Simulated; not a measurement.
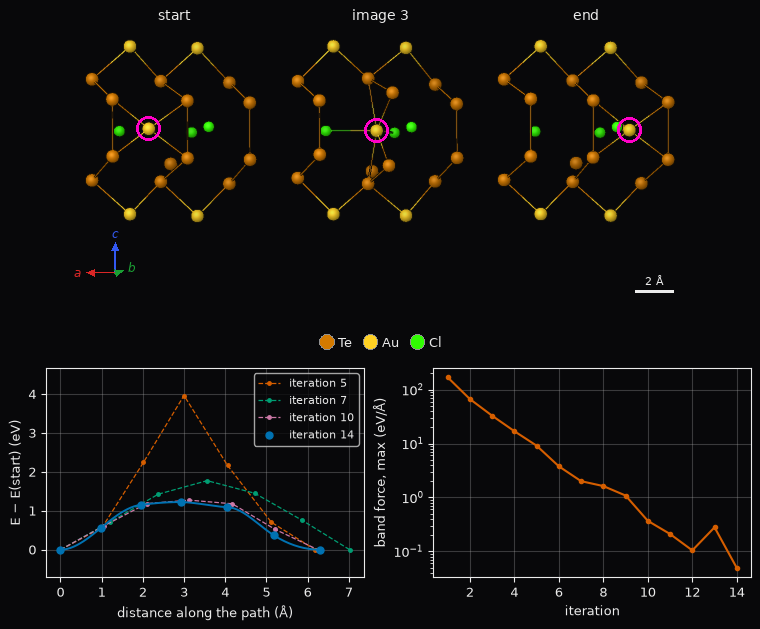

NEB run on a defect cell of composition Te8Au3Cl4 with an Au vacancy (15 atoms in the cell). Images are numbered from 0 (start) to 6 (end). The plot follows the band through its iterations. Style: ball-and-stick. Shown: the atoms within 5.0 Å of the middle of the path, from a free direction. The moving atom is ringed, with any periodic copies. Bonds to atoms that aren't drawn are left out.

Method: DFT, PAW plane waves, PBE.

Input
```yaml
crystal:
  lattice:
    - [8.120728, 0.0, 0.0]
    - [2.030182, -5.993077, 0.0]
    - [0.0, 0.0, -8.861088]
  atoms:
    - { symbol: Te, position: [0.30599522, 0.78074659, 0.9489512] }
    - { symbol: Te, position: [0.19577859, 0.22334708, 0.45170906] }
    - { symbol: Te, position: [0.19775603, 0.22219298, 0.05521088] }
    - { symbol: Te, position: [0.30404346, 0.78336531, 0.55148759] }
    - { symbol: Au, position: [0.03911211, 0.82879539, 0.75231859] }
    - { symbol: Cl, position: [0.42027818, 0.31865535, 0.75601129] }
    - { symbol: Cl, position: [0.07715604, 0.67772585, 0.25076897] }
    - { symbol: Te, position: [0.80047031, 0.77248321, 0.94727172] }
    - { symbol: Te, position: [0.69737897, 0.21802739, 0.4529127] }
    - { symbol: Te, position: [0.69392557, 0.22437773, 0.04940565] }
    - { symbol: Te, position: [0.80345791, 0.77829901, 0.54980727] }
    - { symbol: Au, position: [0.54621253, 0.82468826, 0.74915161] }
    - { symbol: Au, position: [0.95314117, 0.17234222, 0.247793] }
    - { symbol: Cl, position: [0.92217185, 0.32134626, 0.75018339] }
    - { symbol: Cl, position: [0.577929, 0.67619068, 0.24625564] }
kpoints:
  mp_grid: { grid: [2, 3, 2] }
magnetization:
  spin_polarized: false
scf:
  occupations: { method: cold, width: 0.15 }
hamiltonian:
  pseudopotentials: { kind: paw }
  xc: pbe
basis:
  ecutwfc: 420
neb:
  images: 5
  relax_end_points: true
  climbing: true
  f_tol: 0.1
  max_iterations: 40
  order_check: false
  final_atoms:
    - { symbol: Te, position: [0.30599522, 0.78074659, 0.9489512] }
    - { symbol: Te, position: [0.19577859, 0.22334708, 0.45170906] }
    - { symbol: Te, position: [0.19775603, 0.22219298, 0.05521088] }
    - { symbol: Te, position: [0.30404346, 0.78336531, 0.55148759] }
    - { symbol: Au, position: [0.03911211, 0.82879539, 0.75231859] }
    - { symbol: Cl, position: [0.42027818, 0.31865535, 0.75601129] }
    - { symbol: Cl, position: [0.07715604, 0.67772585, 0.25076897] }
    - { symbol: Te, position: [0.80047031, 0.77248321, 0.94727172] }
    - { symbol: Te, position: [0.69737897, 0.21802739, 0.4529127] }
    - { symbol: Te, position: [0.69392557, 0.22437773, 0.04940565] }
    - { symbol: Te, position: [0.80345791, 0.77829901, 0.54980727] }
    - { symbol: Au, position: [0.54621253, 0.82468826, 0.74915161] }
    - { symbol: Au, position: [0.45443285, 0.17222758, 0.25038337] }
    - { symbol: Cl, position: [0.92217185, 0.32134626, 0.75018339] }
    - { symbol: Cl, position: [0.577929, 0.67619068, 0.24625564] }
```

Command:
```bash
dft run input.yaml --threads 4 --pin off --max-ram 8192MiB --backend cpu --events-out ev --progress --plain --runs-dir out
```

> Judge this run.

The run is converged, with reservations. The band converged in 14 iterations. The largest component of the band force went from 170 to 0.049 eV/Å. The climbing image converged on the top of the path. Its curvatures weren't checked. The force threshold of 0.1 eV/Å is loose, so the barrier is approximate. The first iteration put the highest image at 78.06 eV. The barrier is about 1.22 eV in both directions, with image 3 at the top; the ends have the same energy.

Limits of the set-up: the cell has an odd number of electrons but was run without spin polarisation; the k-point mesh may be coarse for a cell with partly filled bands; the periodic images lie only 6.3 Å apart, so the values are limited by the cell's size.

The run took of the order of 80 core-minutes on a shared host.
